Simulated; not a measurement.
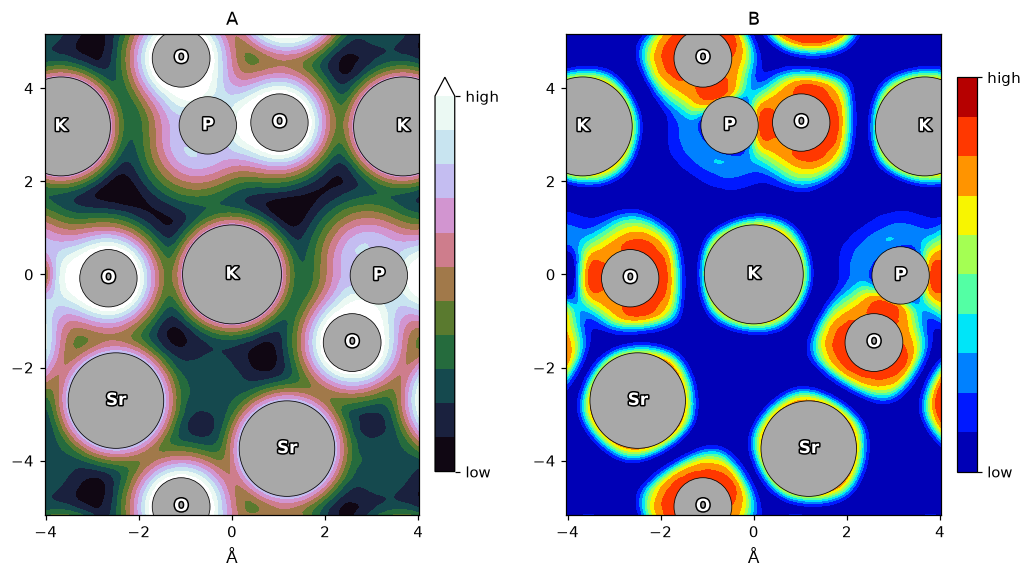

KSrPO₄: 2 fields on the (010) plane of the conventional cell, with unlabelled colour scales. Grey discs cover the atomic cores.

Space group Pnma.

Method: DFT r2SCAN, scalar-relativistic, plane waves, PAW.

Match the panels to the quantities (electron localisation function and valence pseudo-density).

Panel A: valence pseudo-density. Panel B: electron localisation function. From the grid: P–O (1.55 Å): ρ at the midpoint is about 1.7 e/Å³; the ELF peaks at about 0.85 between the atoms. Sr–O (2.59 Å): ρ is about 0.21 e/Å³ halfway; the ELF is about 0.05 at the midpoint; a closed-shell, largely ionic contact.

Time and hardware: the r2SCAN cell relaxation behind this (28 atoms in its input) needed 3.4 min on 8 threads of AMD EPYC 7B13 (Zen 3), with a peak memory of 4.3 GiB. The host was shared with other jobs. The program was a development build.
